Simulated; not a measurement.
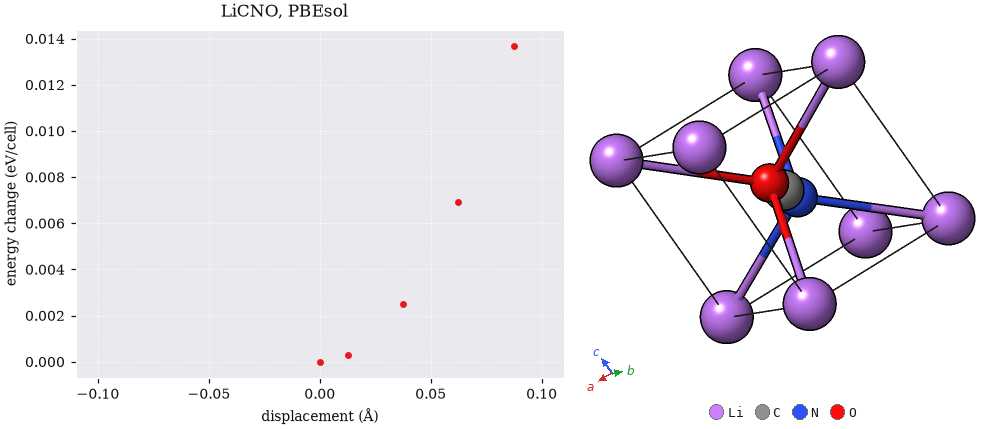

The picture above shows the energy change against displacement for LiCNO, space group R3m (No. 160). The cell is drawn beside the plot.

Structure:
```
CELL_PARAMETERS angstrom
1.64399 0.94916 4.76205
-1.64399 0.94916 4.76205
0.00000 -1.89831 4.76205
ATOMIC_POSITIONS crystal
Li 0.00526 0.00526 0.00526
C 0.49746 0.49746 0.49746
N 0.41396 0.41396 0.41396
O 0.58332 0.58332 0.58332
```

Calculation: one atom of a crystal moved along a line, all else fixed, by plane-wave density functional theory with PAW datasets, free energies less that of the undisturbed cell; scalar-relativistic. Level: PBEsol, no spin polarisation.

| setting | value |
| --- | --- |
| wave cutoff | 420 eV |
| k mesh | 9×9×9 |
| occupations | Gaussian |
| smearing width | 0.05 eV |
| k shift | (0, 0, 0) (mesh steps) |
| start | as given |
| moved atom | 4 |
| direction | (1, 0, 0) (Cartesian unit vector) |

The points at displacement −0.075, −0.025, 0.05 and 0.1 follow from computed ones by symmetry.

The points at displacement −0.1000 Å, −0.0750 Å, −0.0500 Å, −0.0250 Å, 0.0250 Å, 0.0500 Å, 0.0750 Å and 0.1000 Å are left out of the plot. What values does the calculation give there?

| displacement (Å) | energy change (eV/cell) |
| --- | --- |
| −0.1000 | 0.0180 |
| −0.0750 | 0.0100 |
| −0.0500 | 0.0044 |
| −0.0250 | 0.0011 |
| 0.0250 | 0.0011 |
| 0.0500 | 0.0044 |
| 0.0750 | 0.0100 |
| 0.1000 | 0.0180 |

Limits of the calculation: odd k mesh can miss points on the zone edge; reference crystal is not relaxed.

Cost: 9 of the runs behind this (PBEsol single point; inputs of 4 atoms) needed 3 to 13 s of wall time each (median 11 s), on one thread (processor not recorded). The program was a development build.
